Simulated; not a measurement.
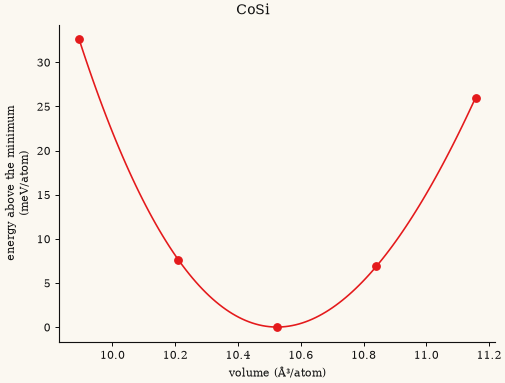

The picture above shows the energy above the minimum against volume for CoSi, space group P2_13 (No. 198).

Starting cell:
```
Co Si
1.0
     4.38306    0.00000    0.00000
     0.00000    4.38306    0.00000
     0.00000    0.00000    4.38306
Co Si
4 4
Direct
  0.14569 0.14569 0.14569
  0.35431 0.85431 0.64569
  0.64569 0.35431 0.85431
  0.85431 0.64569 0.35431
  0.84364 0.84364 0.84364
  0.65636 0.15636 0.34364
  0.34364 0.65636 0.15636
  0.15636 0.34364 0.65636
```

Calculation: third-order Birch-Murnaghan fit to density functional energies at scaled volumes of the given relaxed cell, shape and atoms relaxed at each volume (as far as symmetry leaves them free); energies count from the fitted minimum; plane waves with PAW datasets, Γ-centred k mesh. Level: r2SCAN, no spin polarisation.

wave cutoff 500 eV; k mesh 8×8×8; occupations Gaussian; smearing width 0.1 eV.

From this curve and the settings, what does the calculation give for the pressure at the same points?

The pressure falls from 17.55 GPa at volume 9.894 Å³/atom to −12.39 GPa at 11.157 Å³/atom, and changes sign near 10.52 Å³/atom.

```tsv
volume (Å³/atom)	pressure (GPa)
9.894	17.55
10.210	8.02
10.525	-0.02
10.841	-6.76
11.157	-12.39
```

Limits of the calculation: no spin polarisation, a magnetic state may lie lower.

Wall-clock times with 8 atoms in the input, where recorded: r2SCAN relaxation (4 runs), 73 s to 1.8 min each; r2SCAN cell relaxation, 2.8 min. They ran on 2 threads of Arm Neoverse V2. Launch command: `dft run input.yaml --threads 2 --pin off --max-ram 5120MiB --backend cpu --events-out ev --progress --plain --runs-dir out`. Each time covers all that its run computed. The hosts were shared, and the program was a development build.
